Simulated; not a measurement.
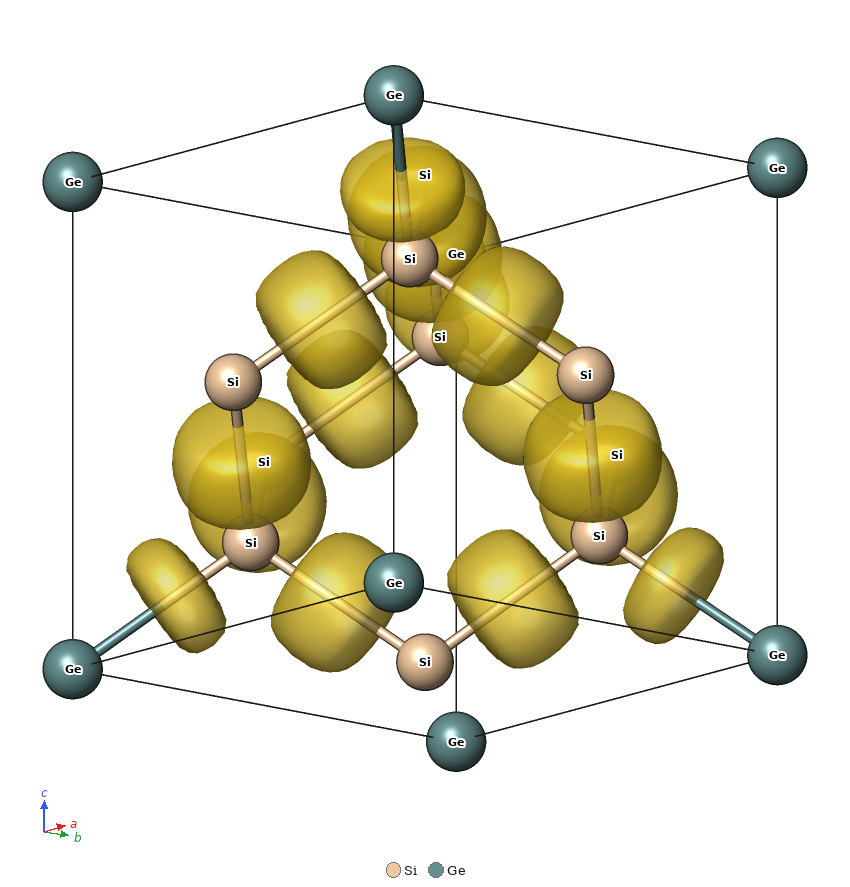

*Si$_{7}$Ge. Isosurface of the electron localisation function at 0.75 (yellow), seen at an oblique angle. Only the valence region is drawn (cores and ρ < 0.01 e/Å³ removed). Sticks mark near contacts.*

Space group P-43m; a cell that goes back to a database of computed crystals (as listed there, or changed since), not necessarily the ambient phase.

Computed with DFT PBE, scalar-relativistic, plane waves, PAW.

In a PAW calculation such maps are meaningful between the atoms, not at the nuclei.

**Identify the bonds, lone pairs and shells in this picture.**

The surface consists of four regions between bonded Ge–Si atoms (shared pairs) and twelve regions between bonded Si–Si atoms (shared pairs), counted in one cell of 8 atoms. Any copies at cell faces, edges or corners count once. Profiles from the grid: Si–Si (2.36 Å): the ELF peaks at about 0.95 between the atoms, as expected for a covalent bond. Si–Ge (2.39 Å): the ELF peaks at about 0.95 between the atoms: a covalent bond.

The PBE single point behind this (8 atoms in its input) took 52 s of wall time on 2 threads of Intel Xeon at 2.5 GHz (Skylake/Cascade Lake), with a peak memory of 0.8 GiB. The host was shared, so the time is rough. The program was a development build.
